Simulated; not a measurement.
Run report: Al₄Ga₄HN₈ (charge −1), geometry relaxation (part 1 of 2)

System: Al₄Ga₄HN₈ (defect cell, 17 atoms in the cell, total charge −1).
Method: DFT PBE, scalar-relativistic, plane waves, PAW, no spin polarisation.

The structure derives from a Materials Project entry. It belongs to a series of runs on one base structure; here: H interstitial, charge -1, atoms relaxed at the host's cell. Figures and captions count atoms from 1; the log counts them from 0 in places.

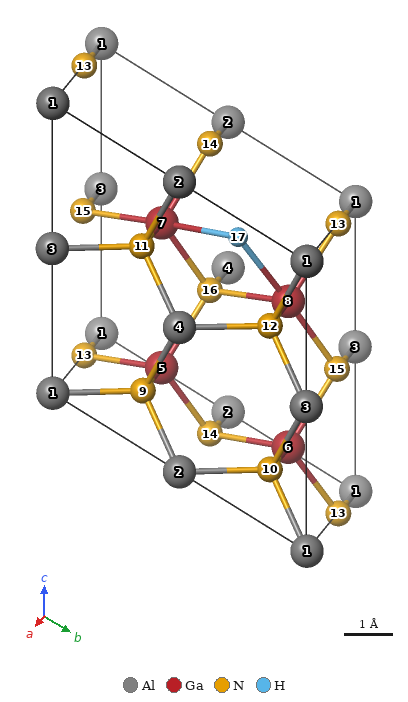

The input geometry (ball-and-stick view of the cell of the calculation, seen slightly off an axis; atoms are numbered from 1 in the order of the input). An atom can appear more than once, as a periodic image.

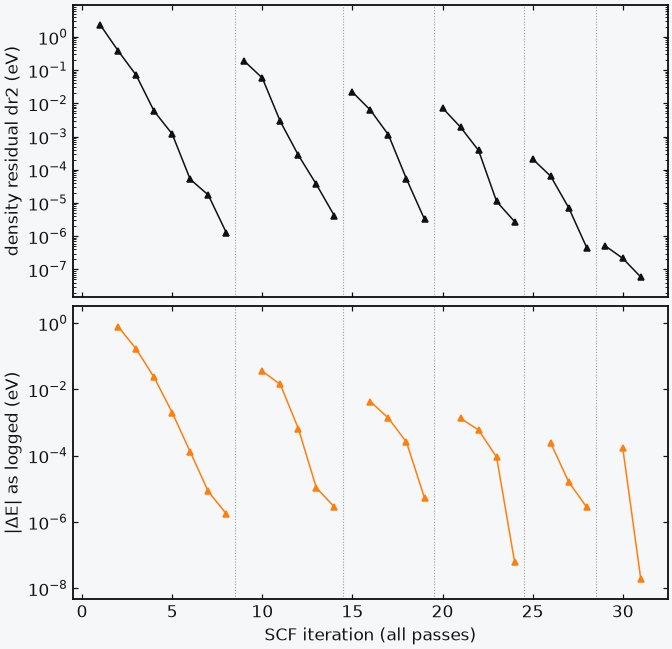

Convergence of the self-consistent field: density residual dr2 and size of the energy change against the SCF iteration. The dotted lines part the SCF passes of the relaxation: geometry steps, rejected trials and re-solves on a re-selected basis. The 6 passes take 3 to 8 iterations each, 31 in all.

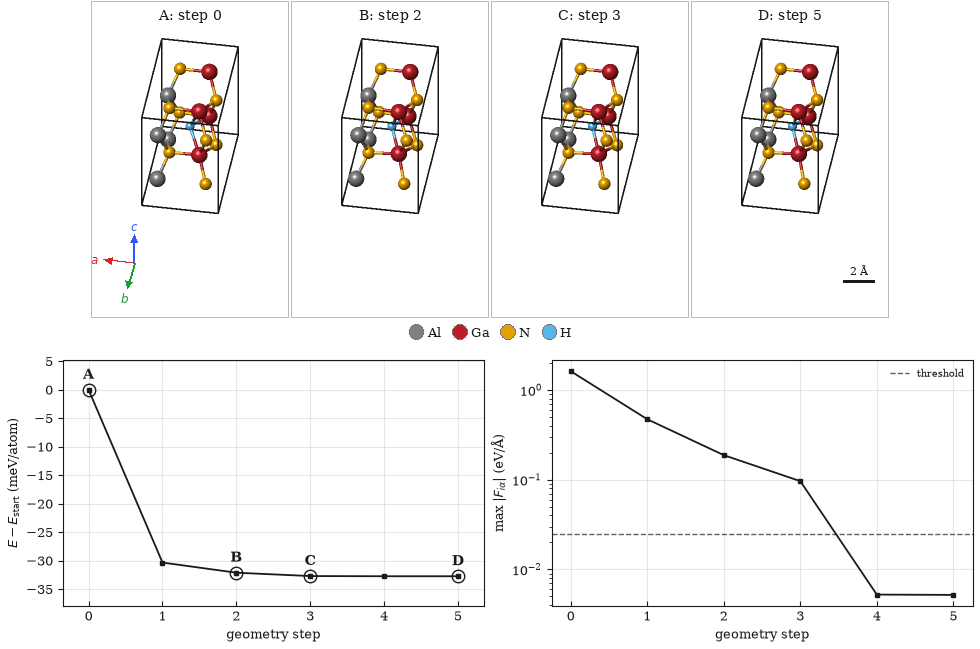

Frames of the relaxation (ball-and-stick view of the cell of the calculation (origin shifted), seen at an oblique angle) above the curves, on which the letters mark them (the first geometry is step 0 here and step 1 in the log).

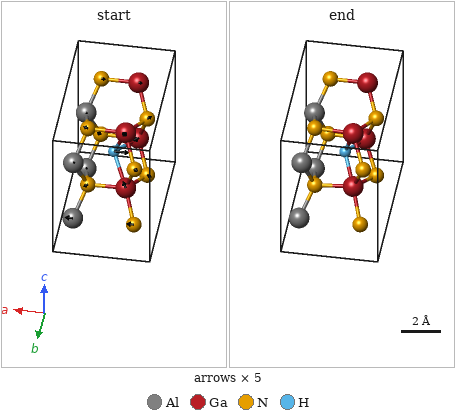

Before (left) and after (right) the relaxation, at one scale (ball-and-stick view of the cell of the calculation (origin shifted), seen at an oblique angle). The black arrows give the displacements, magnified 5 times. Over 5 geometry steps the energy falls by 32.7 meV per atom. The largest force component goes from 1.6 to 0.0052 eV/Å. H17 moves most: 0.17 Å. Largest moves by element: H 0.17 Å, Al 0.09 Å, N 0.09 Å, Ga 0.08 Å. The cell doesn't change. Among the contacts that change: Ga6–H17 2.010 → 1.864 Å, Ga6–N15 1.953 → 2.008 Å, Ga5–N13 1.936 → 1.905 Å, Al1–N13 1.893 → 1.867 Å. Among the angles that change: N12–Ga8–H17 65.7° → 73.4°, Ga7–N16–Ga8 106.9° → 99.8°, Ga6–H17–Ga7 103.3° → 108.7°. (Atoms are counted from 1 in the order of the input.)

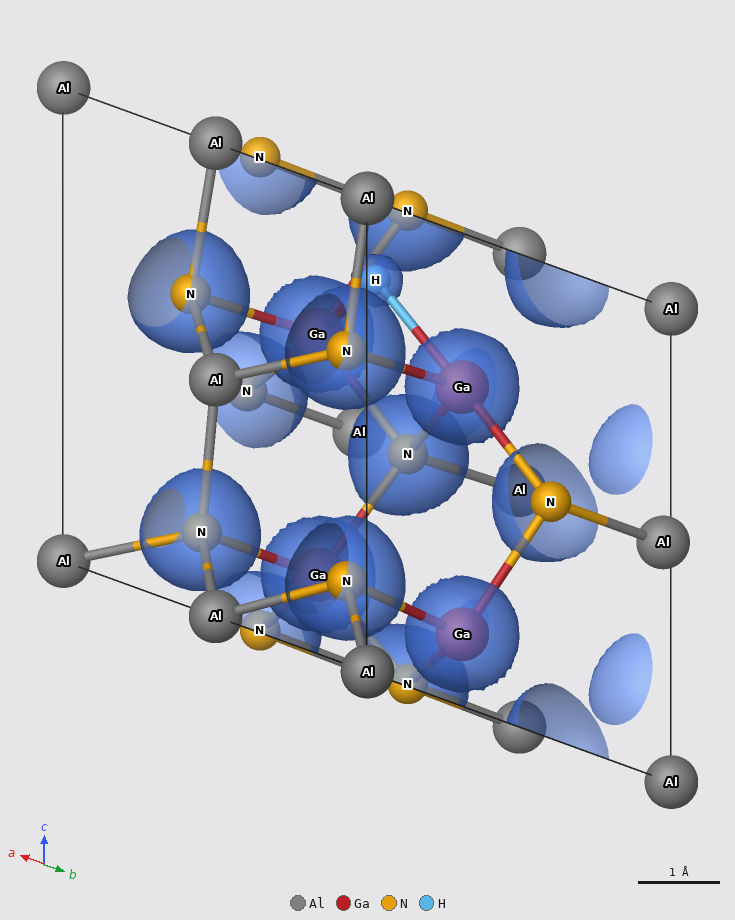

Isosurface of the valence charge density (pseudo) at 1 e/Å³ (blue), seen along [110]. Sticks mark near contacts. The outline is the calculation cell. At this value the density breaks into separate islands; it holds about 60 % of the electrons treated as valence (semicore included). It is pinched off along the Ga–H (1.86 Å), Al–N (1.87 Å), Ga–N (1.91 Å) and Al–N (1.92 Å) contacts. On the grid the lowest density along these lines, outside the cores, is 0.42 e/Å³ (Ga–H, 1.86 Å), 0.6 e/Å³ (Al–N, 1.87 Å), 0.79 e/Å³ (Ga–N, 1.91 Å) and 0.55 e/Å³ (Al–N, 1.92 Å). Core electrons are frozen (PAW), so the fields are smoothed inside the atomic spheres.

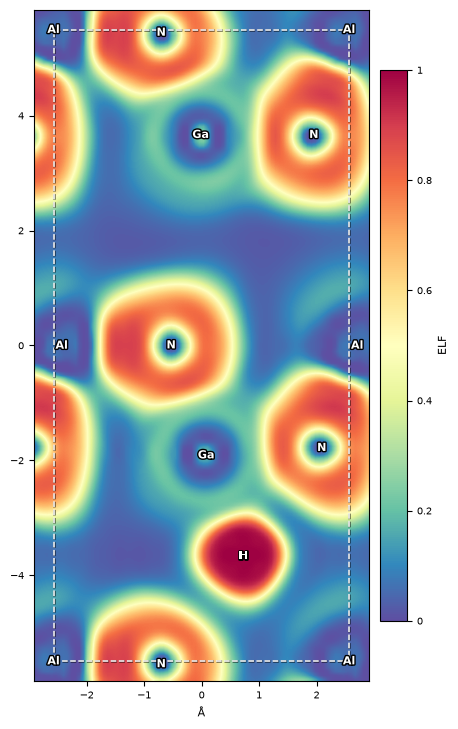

ELF on the (011) plane of the calculation cell. The section cuts through Al, Ga, N and H sites. Ga–H (1.86 Å): the ELF climbs to about 1 towards the hydrogen, as it does in any bond to H. Al–N (1.87 Å): the ELF peaks at about 0.90 between the atoms (a polar covalent bond). Ga–N (1.91 Å): the ELF is about 0.50 at the midpoint. Ga–N (1.97 Å): the ELF is about 0.45 at the midpoint.

These pictures come from the run below.

Input
```yaml
crystal:
  lattice:
    - [0.0, 0.0, -5.1427755738]
    - [3.1722208048, -5.4944476069, 0.0]
    - [-6.3444416097, 1.0e-10, 0.0]
  atoms:
    - { symbol: Al, position: [0.0020993073, 0.0025379832, 0.0012689916] }
    - { symbol: Al, position: [0.0021028046, 0.5005693934, 0.0012743215] }
    - { symbol: Al, position: [0.0081095157, 0.0012248823, 0.5006124411] }
    - { symbol: Al, position: [0.0021028046, 0.5005693934, 0.499295072] }
    - { symbol: Ga, position: [0.5032044516, 0.3345563866, 0.1672781933] }
    - { symbol: Ga, position: [0.5045757817, 0.8335737279, 0.1653052864] }
    - { symbol: Ga, position: [0.5045730377, 0.3365355728, 0.6682677864] }
    - { symbol: Ga, position: [0.5045757817, 0.8335737279, 0.6682684415] }
    - { symbol: "N", position: [0.8871542687, 0.3345568859, 0.167278443] }
    - { symbol: "N", position: [0.894973977, 0.8360968874, 0.1703615217] }
    - { symbol: "N", position: [0.8949729867, 0.3314715495, 0.6657357747] }
    - { symbol: "N", position: [0.894973977, 0.8360968874, 0.6657353657] }
    - { symbol: "N", position: [0.3702090319, 0.0049307776, 0.0024653888] }
    - { symbol: "N", position: [0.3702081881, 0.4993709042, 0.0024679284] }
    - { symbol: "N", position: [0.3782992267, 0.0012262374, 0.5006131187] }
    - { symbol: "N", position: [0.3702081881, 0.4993709042, 0.4969029757] }
    - { symbol: H, position: [0.6703899641, 0.6679045653, 0.8339522827] }
  host:
    lattice:
      - [3.1722208049, 0.0, 0.0]
      - [-1.5861104024, 2.7472238034, 0.0]
      - [0.0, 0.0, 5.1427755738]
    atoms:
      - { symbol: Al, position: [0.0, 0.0, 0.9992953872] }
      - { symbol: Ga, position: [0.6666666667, 0.3333333333, 0.4972710445] }
      - { symbol: "N", position: [0.6666666667, 0.3333333333, 0.1116634303] }
      - { symbol: "N", position: [0.0, 0.0, 0.628170148] }
total_charge: -1
basis:
  ecutwfc: 420
  xc_grid: 2
kpoints:
  mp_grid: { grid: [4, 4, 4], shift: [0.0, 0.0, 0.0] }
hamiltonian:
  xc: pbe
scf:
  occupations: { method: gaussian, width: 0.01 }
output:
  forces: true
  stress: false
  eigenvalues: true
  charged_corrections:
    defect_position: [0.70833333, 0.6875, 0.84375]
    epsilon: [[9.3114, 0.0, 0.0], [0.0, 9.3114, 0.0], [0.0, 0.0, 10.5144]]
  write_density: true
  write_potential: true
  elf: true
  volumetric_format: npy
relax:
  adjacent_minimum: "off"
  f_tol: 0.025
  max_steps: 45
```

Command:
```bash
dft run input.yaml --threads 4 --pin off --max-ram 10240MiB --backend cpu --events-out ev --progress --plain --runs-dir out
```

What the program printed
```
Warning: at least one further symmetry operation maps every atom of the structure, as the run holds it, onto an atom to within 2.63e-5 (fractional), and is not used: no operation is sought that the atoms, as the run holds them, miss by more than 2.00e-5, twice crystal.symmetry.tolerance (1.0e-5). The run uses 2 unitary operations. The run imposes no operation that its atoms and lattice do not hold. Figures that only the operations left out would make equal are not made equal, and some can differ by far more than the structure misses those operations by: interpolated phonon frequencies and what the tetrahedron methods give by atom among them (crystal.symmetry.tolerance lists what is known). If the more symmetric structure is meant (of a frozen-density pass: in the run whose state it reads), write the positions to more decimals or symmetrise them. If the atoms are displaced on purpose, the operation is rightly left out
Warning: 2 further operations each map every atom onto an atom to within the bar at which the run's group was sought, crystal.symmetry.tolerance = 1.0e-5 (fractional) or twice it, and were not used: together with those that the run uses (2 unitary) they do not form a group (the best of them misses by 1.86e-5). An atom lies off a symmetric position by an amount comparable with the tolerance. The run imposes no operation that its atoms and lattice do not hold. Figures that only the operations left out would make equal are not made equal, and some can differ by far more than the structure misses those operations by: interpolated phonon frequencies and what the tetrahedron methods give by atom among them (crystal.symmetry.tolerance lists what is known). The run uses more k-points than the symmetric structure would need; if that structure is meant (of a frozen-density pass: in the run whose state it reads), write the positions to more decimals or symmetrise them, or raise the tolerance and check the reported number of operations
Engine: dft, aarch64-unknown-linux-gnu
Pseudopotentials: kind: paw
Pseudopotential: Al, paw, valence charge 3, recommended cutoff 420 eV (normal), Al.paw
Pseudopotential: Ga, paw, valence charge 13, recommended cutoff 420 eV (normal), Ga.paw
Pseudopotential: N, paw, valence charge 5, recommended cutoff 420 eV (normal), N.paw
Pseudopotential: H, paw, valence charge 1, recommended cutoff 420 eV (normal), H.paw
Functional definition: PBE
  parameter kappa = 0.804
  parameter beta = 0.06672455060314922
  exchange = pbe_x(kappa = kappa, mu = beta*pi^2/3)
  correlation = pbe_c(beta = beta)
Crystal: 17 atoms, lattice volume = 179.273 Å³
Basis set: ecut = 420 eV, 3533 PW (Γ), exchange–correlation on 72×90×90 points (8 copies of the dense FFT grid, shifted against one another)
Bands: 70, of which v1, the nominal top of the filled ones, is band 53 counted from 1 (52 counted from 0)
Symmetry: 2 space group operations
Space group: Cm (ITA 8), of the structure as read, at distance tolerance 5.6e-5 Å
k-points: 24 of 64 (time reversal used)
Non-local potential: Al, projectors of the file, l = 0: 2, l = 1: 2, l = 2: 1
Non-local potential: Ga, projectors of the file, l = 0: 2, l = 1: 2, l = 2: 3, l = 3: 1
Non-local potential: N, projectors of the file, l = 0: 2, l = 1: 2, l = 2: 1
Non-local potential: H, projectors of the file, l = 0: 2, l = 1: 1
PAW form: soft (Blöchl's): semilocal exchange-correlation on the pseudo side does not see the compensation charge
PAW one-centre angular grid: Al, 110 points (default); XC on 64 Gauss nodes
PAW one-centre angular grid: Ga, 590 points (default); XC on 64 Gauss nodes
PAW one-centre angular grid: N, 110 points (default); XC on 64 Gauss nodes
PAW one-centre angular grid: H, 110 points (default); XC on 64 Gauss nodes
Initial density: superposition of atomic densities (neutral atoms scaled as one to the charged cell's electrons: chi_scale 0, normalization atom), corrected by the library's trained network
Initial wavefunctions: pseudopotential atomic-orbital guess
Functional: x = pbe(κ = 0.804, μ = 0.2195149727645171), c = pbe(β = 0.06672455060314922)
SCF iter   1: F=—  HF=-20372.197771 eV  |F-HF|=—  |Δ(HF+E_count)|=         —  Δρ=3.79e-2  dr2=2.33e0  ethr=1.77e-3  ⟨swp⟩=6.0  Hψ=7059  notcnv=0  defer=54
preconditioner: auto → Resta (q_TF=auto, 2.500 Å⁻¹)  ε∞=4.7  [insulator: Δε(μ)=1.636 eV  Ē_g=14.849 eV  σ=0.010 eV  W_gap=1.00  n_scr=46 (ndim 8)  ℏωp=28.6 eV  f_vac=0.000  D(μ)=0.00/eV (n_scr^D=0)  ε∞_Penn≈4.7]
SCF iter   2: F=—  HF=-20371.416510 eV  |F-HF|=—  |Δ(HF+E_count)|=   7.81e-1  Δρ=1.19e-2  dr2=3.82e-1  ethr=1.77e-3  ⟨swp⟩=2.0  Hψ=3178  notcnv=0  defer=254
SCF iter   3: F=—  HF=-20371.251195 eV  |F-HF|=—  |Δ(HF+E_count)|=   1.65e-1  Δρ=5.61e-3  dr2=7.05e-2  ethr=3.61e-4  ⟨swp⟩=2.0  Hψ=2801  notcnv=0  defer=254
SCF iter   4: F=—  HF=-20371.228430 eV  |F-HF|=—  |Δ(HF+E_count)|=   2.28e-2  Δρ=2.15e-3  dr2=5.78e-3  ethr=6.65e-5  ⟨swp⟩=2.5  Hψ=3276  notcnv=0  defer=253
SCF iter   5: F=—  HF=-20371.230421 eV  |F-HF|=—  |Δ(HF+E_count)|=   1.99e-3  Δρ=9.98e-4  dr2=1.19e-3  ethr=5.45e-6  ⟨swp⟩=2.0  Hψ=2844  notcnv=0  defer=253
SCF iter   6: F=—  HF=-20371.230291 eV  |F-HF|=—  |Δ(HF+E_count)|=   1.30e-4  Δρ=1.65e-4  dr2=5.15e-5  ethr=1.13e-6  ⟨swp⟩=2.0  Hψ=2745  notcnv=0  defer=253
SCF iter   7: F=—  HF=-20371.230299 eV  |F-HF|=—  |Δ(HF+E_count)|=   8.30e-6  Δρ=1.04e-4  dr2=1.74e-5  ethr=1.47e-8  ⟨swp⟩=16.7  Hψ=16076  notcnv=0
SCF iter   8: F=-20371.230298 eV  HF=-20371.230297 eV  |F-HF|=1.84e-7  |Δ(HF+E_count)|=   1.76e-6  Δρ=2.98e-5  dr2=1.28e-6  ethr=1.47e-8  ⟨swp⟩=11.0  Hψ=13389  notcnv=0
SCF 1 converged in 8 iterations: F = -20371.230298 eV  dr2 = 1.28e-6
  greatest PAW one-centre occupation: 0.996 electrons in one spin orbital (limit 2), on the Ga atom at site 7 (counted from 0), in its partial waves of l = 2
relax step   1: F+E_penalty+E_count = -20371.23029753 eV  Δ(F+E_penalty+E_count) = +0.000e0 eV  max|allowed force component| = 1.625e0 eV/Å  Δτ_max = 0.0000 Å  (8 SCF iters, dr2 threshold 1.56e-5 eV, accepted)
Initial density: handed on by an earlier stage of this run
Initial wavefunctions: those handed on with the density
iter 1 solved again at ethr=1.75e-4 eV; its pass at ethr=3.10e-3 eV (dr2=1.86e-1 eV) is discarded
SCF iter   1: F=—  HF=-20371.795575 eV  |F-HF|=—  |Δ(HF+E_count)|=         —  Δρ=1.26e-2  dr2=1.87e-1  ethr=1.75e-4  ⟨swp⟩=1.0  Hψ=6244  notcnv=0  defer=249
preconditioner: auto → Resta (q_TF=auto, 2.500 Å⁻¹)  ε∞=4.4  [insulator: Δε(μ)=1.655 eV  Ē_g=15.572 eV  σ=0.010 eV  W_gap=1.00  n_scr=46 (ndim 8)  ℏωp=28.6 eV  f_vac=0.000  D(μ)=0.00/eV (n_scr^D=0)  ε∞_Penn≈4.4]
SCF iter   2: F=—  HF=-20371.760349 eV  |F-HF|=—  |Δ(HF+E_count)|=   3.52e-2  Δρ=6.79e-3  dr2=5.79e-2  ethr=1.75e-4  ⟨swp⟩=2.0  Hψ=1614  notcnv=0  defer=249
SCF iter   3: F=—  HF=-20371.746300 eV  |F-HF|=—  |Δ(HF+E_count)|=   1.40e-2  Δρ=1.18e-3  dr2=2.84e-3  ethr=5.47e-5  ⟨swp⟩=2.5  Hψ=2207  notcnv=0  defer=249
SCF iter   4: F=—  HF=-20371.745647 eV  |F-HF|=—  |Δ(HF+E_count)|=   6.53e-4  Δρ=4.27e-4  dr2=2.75e-4  ethr=2.68e-6  ⟨swp⟩=2.0  Hψ=2863  notcnv=0  defer=249
SCF iter   5: F=—  HF=-20371.745636 eV  |F-HF|=—  |Δ(HF+E_count)|=   1.06e-5  Δρ=1.44e-4  dr2=3.62e-5  ethr=9.43e-8  ⟨swp⟩=15.5  Hψ=14700  notcnv=0
SCF iter   6: F=-20371.745633 eV  HF=-20371.745633 eV  |F-HF|=8.98e-7  |Δ(HF+E_count)|=   2.83e-6  Δρ=4.96e-5  dr2=4.09e-6  ethr=3.42e-8  ⟨swp⟩=11.3  Hψ=14426  notcnv=0
SCF 2 converged in 6 iterations: F = -20371.745633 eV  dr2 = 4.09e-6
  greatest PAW one-centre occupation: 0.996 electrons in one spin orbital (limit 2), on the Ga atom at site 6 (counted from 0), in its partial waves of l = 2
relax step   2: F+E_penalty+E_count = -20371.74563250 eV  Δ(F+E_penalty+E_count) = -5.153e-1 eV  max|allowed force component| = 4.736e-1 eV/Å  Δτ_max = 0.1972 Å  (6 SCF iters, dr2 threshold 1.00e-4 eV, accepted)
SCF iter   1: F=—  HF=-20371.781743 eV  |F-HF|=—  |Δ(HF+E_count)|=         —  Δρ=4.43e-3  dr2=2.18e-2  ethr=1.81e-4  ⟨swp⟩=3.0  Hψ=3734  notcnv=0  defer=245
preconditioner: auto → Resta (q_TF=auto, 2.500 Å⁻¹)  ε∞=4.4  [insulator: Δε(μ)=1.887 eV  Ē_g=15.545 eV  σ=0.010 eV  W_gap=1.00  n_scr=46 (ndim 8)  ℏωp=28.6 eV  f_vac=0.000  D(μ)=0.00/eV (n_scr^D=0)  ε∞_Penn≈4.4]
SCF iter   2: F=—  HF=-20371.777475 eV  |F-HF|=—  |Δ(HF+E_count)|=   4.27e-3  Δρ=2.28e-3  dr2=6.23e-3  ethr=2.06e-5  ⟨swp⟩=2.0  Hψ=2131  notcnv=0  defer=245
SCF iter   3: F=—  HF=-20371.776134 eV  |F-HF|=—  |Δ(HF+E_count)|=   1.34e-3  Δρ=8.16e-4  dr2=1.12e-3  ethr=5.88e-6  ⟨swp⟩=2.4  Hψ=2212  notcnv=0  defer=245
SCF iter   4: F=—  HF=-20371.775880 eV  |F-HF|=—  |Δ(HF+E_count)|=   2.54e-4  Δρ=1.49e-4  dr2=5.27e-5  ethr=1.05e-6  ⟨swp⟩=2.0  Hψ=2734  notcnv=0  defer=245
SCF iter   5: F=-20371.775873 eV  HF=-20371.775874 eV  |F-HF|=1.29e-6  |Δ(HF+E_count)|=   5.26e-6  Δρ=4.21e-5  dr2=3.22e-6  ethr=1.32e-8  ⟨swp⟩=17.1  Hψ=15966  notcnv=0
SCF 3 converged in 5 iterations: F = -20371.775873 eV  dr2 = 3.22e-6
relax step   3: F+E_penalty+E_count = -20371.77587319 eV  Δ(F+E_penalty+E_count) = -3.024e-2 eV  max|allowed force component| = 1.884e-1 eV/Å  Δτ_max = 0.0703 Å  (5 SCF iters, dr2 threshold 1.40e-5 eV, accepted)
SCF iter   1: F=—  HF=-20371.787879 eV  |F-HF|=—  |Δ(HF+E_count)|=         —  Δρ=2.37e-3  dr2=7.25e-3  ethr=6.41e-5  ⟨swp⟩=3.0  Hψ=3731  notcnv=0  defer=245
preconditioner: auto → Resta (q_TF=auto, 2.500 Å⁻¹)  ε∞=4.4  [insulator: Δε(μ)=1.887 eV  Ē_g=15.546 eV  σ=0.010 eV  W_gap=1.00  n_scr=46 (ndim 8)  ℏωp=28.6 eV  f_vac=0.000  D(μ)=0.00/eV (n_scr^D=0)  ε∞_Penn≈4.4]
SCF iter   2: F=—  HF=-20371.786551 eV  |F-HF|=—  |Δ(HF+E_count)|=   1.33e-3  Δρ=1.24e-3  dr2=1.91e-3  ethr=6.84e-6  ⟨swp⟩=2.0  Hψ=2129  notcnv=0  defer=245
SCF iter   3: F=—  HF=-20371.785958 eV  |F-HF|=—  |Δ(HF+E_count)|=   5.93e-4  Δρ=4.45e-4  dr2=3.81e-4  ethr=1.80e-6  ⟨swp⟩=2.0  Hψ=2194  notcnv=0  defer=245
SCF iter   4: F=—  HF=-20371.785868 eV  |F-HF|=—  |Δ(HF+E_count)|=   9.01e-5  Δρ=7.26e-5  dr2=1.11e-5  ethr=3.60e-7  ⟨swp⟩=2.0  Hψ=2175  notcnv=0  defer=245
SCF iter   5: F=-20371.785865 eV  HF=-20371.785867 eV  |F-HF|=2.78e-6  |Δ(HF+E_count)|=   6.04e-8  Δρ=3.82e-5  dr2=2.74e-6  ethr=2.84e-9  ⟨swp⟩=16.1  Hψ=15324  notcnv=0
SCF 4 converged in 5 iterations: F = -20371.785865 eV  dr2 = 2.74e-6
```

Cost: a run of the PBE relaxation behind this (17 atoms in its input) needed 51 s (wall time) on 4 threads of Arm Neoverse V2, with a peak memory of 0.67 GiB. The machine was shared with other jobs. The program was a development build.
